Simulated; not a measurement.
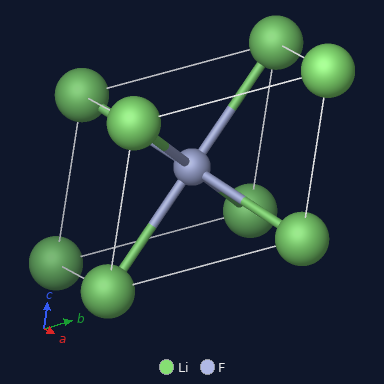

System: LiF, space group Fm-3m (No. 225). The picture shows the cell.

The given structure:
```xyz
2
Lattice="0.0000 2.0140 2.0140 2.0140 0.0000 2.0140 2.0140 2.0140 0.0000" Properties=species:S:1:pos:R:3 pbc="T T T"
Li    0.0000    0.0000    0.0000
F     2.0140    2.0140    2.0140
```

Method: all atoms of one element of a crystal moved along a line, all else fixed, by plane-wave density functional theory with PAW datasets, free energies less that of the undisturbed cell, pressure positive in compression; scalar-relativistic. Level: r2SCAN, no spin polarisation.

- wave cutoff: 500 eV
- k mesh: 10×10×10
- occupations: Gaussian
- smearing width: 0.05 eV
- k shift: (0, 0, 0) (mesh steps)
- start: as given
- moved element: Li
- direction: (0, −0.7071, −0.7071) (Cartesian unit vector)

The points at displacement −0.075, −0.025, 0.05 and 0.1 follow from computed ones by symmetry.

Describe the result: the energy change, force along the direction (sum over moved atoms), pressure and gap on the k mesh against displacement. The displacement takes the values −0.1000, −0.0750, −0.0500, −0.0250, 0.0000, 0.0125, 0.0250, 0.0375, 0.0500, 0.0625, 0.0750, 0.0875, 0.1000 Å.

The energy change is 0.0082 eV/cell at displacement −0.1000 Å and 0.0082 eV/cell at 0.1000 Å; the lowest computed point is at displacement 0.0000 Å (0.0000 eV/cell), and no other minimum shows. The force along the direction (sum over moved atoms) falls from 0.1666 eV/Å at displacement −0.1000 Å to −0.1666 eV/Å at 0.1000 Å, and changes sign near 0.000 Å. The pressure goes from −1.653 GPa at displacement −0.1000 Å to −1.653 GPa at 0.1000 Å, not monotonically, with a low of −2.062 GPa at 0.0000 Å. The gap on the k mesh stays open and runs from 10.042 eV at displacement −0.1000 Å to 10.042 eV at 0.1000 Å, with its largest value, 10.059 eV, at 0.0000 Å.

```json
{"displacement (Å)": "-0.1000", "energy change (eV/cell)": "0.0082", "force along the direction (sum over moved atoms) (eV/Å)": "0.1666", "pressure (GPa)": "-1.653", "gap on the k mesh (eV)": "10.042"}
{"displacement (Å)": "-0.0750", "energy change (eV/cell)": "0.0046", "force along the direction (sum over moved atoms) (eV/Å)": "0.1236", "pressure (GPa)": "-1.832", "gap on the k mesh (eV)": "10.050"}
{"displacement (Å)": "-0.0500", "energy change (eV/cell)": "0.0020", "force along the direction (sum over moved atoms) (eV/Å)": "0.0817", "pressure (GPa)": "-1.960", "gap on the k mesh (eV)": "10.055"}
{"displacement (Å)": "-0.0250", "energy change (eV/cell)": "0.0005", "force along the direction (sum over moved atoms) (eV/Å)": "0.0406", "pressure (GPa)": "-2.036", "gap on the k mesh (eV)": "10.058"}
{"displacement (Å)": "0.0000", "energy change (eV/cell)": "0.0000", "force along the direction (sum over moved atoms) (eV/Å)": "0.0000", "pressure (GPa)": "-2.062", "gap on the k mesh (eV)": "10.059"}
{"displacement (Å)": "0.0125", "energy change (eV/cell)": "0.0001", "force along the direction (sum over moved atoms) (eV/Å)": "-0.0202", "pressure (GPa)": "-2.055", "gap on the k mesh (eV)": "10.059"}
{"displacement (Å)": "0.0250", "energy change (eV/cell)": "0.0005", "force along the direction (sum over moved atoms) (eV/Å)": "-0.0406", "pressure (GPa)": "-2.036", "gap on the k mesh (eV)": "10.058"}
{"displacement (Å)": "0.0375", "energy change (eV/cell)": "0.0011", "force along the direction (sum over moved atoms) (eV/Å)": "-0.0611", "pressure (GPa)": "-2.004", "gap on the k mesh (eV)": "10.057"}
{"displacement (Å)": "0.0500", "energy change (eV/cell)": "0.0020", "force along the direction (sum over moved atoms) (eV/Å)": "-0.0817", "pressure (GPa)": "-1.960", "gap on the k mesh (eV)": "10.055"}
{"displacement (Å)": "0.0625", "energy change (eV/cell)": "0.0032", "force along the direction (sum over moved atoms) (eV/Å)": "-0.1025", "pressure (GPa)": "-1.902", "gap on the k mesh (eV)": "10.053"}
{"displacement (Å)": "0.0750", "energy change (eV/cell)": "0.0046", "force along the direction (sum over moved atoms) (eV/Å)": "-0.1236", "pressure (GPa)": "-1.832", "gap on the k mesh (eV)": "10.050"}
{"displacement (Å)": "0.0875", "energy change (eV/cell)": "0.0063", "force along the direction (sum over moved atoms) (eV/Å)": "-0.1450", "pressure (GPa)": "-1.749", "gap on the k mesh (eV)": "10.046"}
{"displacement (Å)": "0.1000", "energy change (eV/cell)": "0.0082", "force along the direction (sum over moved atoms) (eV/Å)": "-0.1666", "pressure (GPa)": "-1.653", "gap on the k mesh (eV)": "10.042"}
```

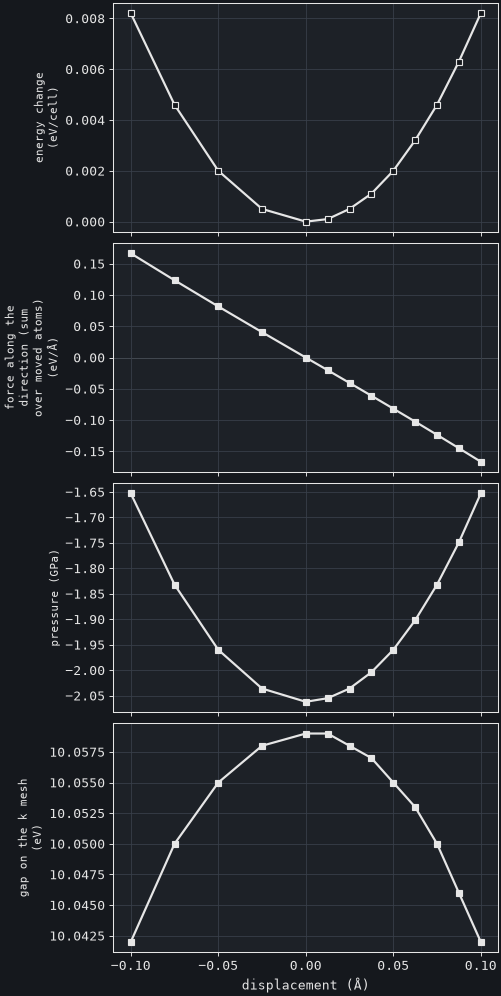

Keep in mind: reference crystal is not relaxed.

Cost: 9 of the runs behind this (r2SCAN single point; inputs of 2 atoms) took 1.4 to 6.4 s of wall time each (median 4.4 s), on one thread of Arm Neoverse V2 or virtual AMD Turin (Zen 5). Launch command: `dft run input.yaml --threads 1 --pin off --max-ram 2560MiB --backend cpu --events-out ev --progress --plain --runs-dir out`. The hosts were shared, and the program was a development build.
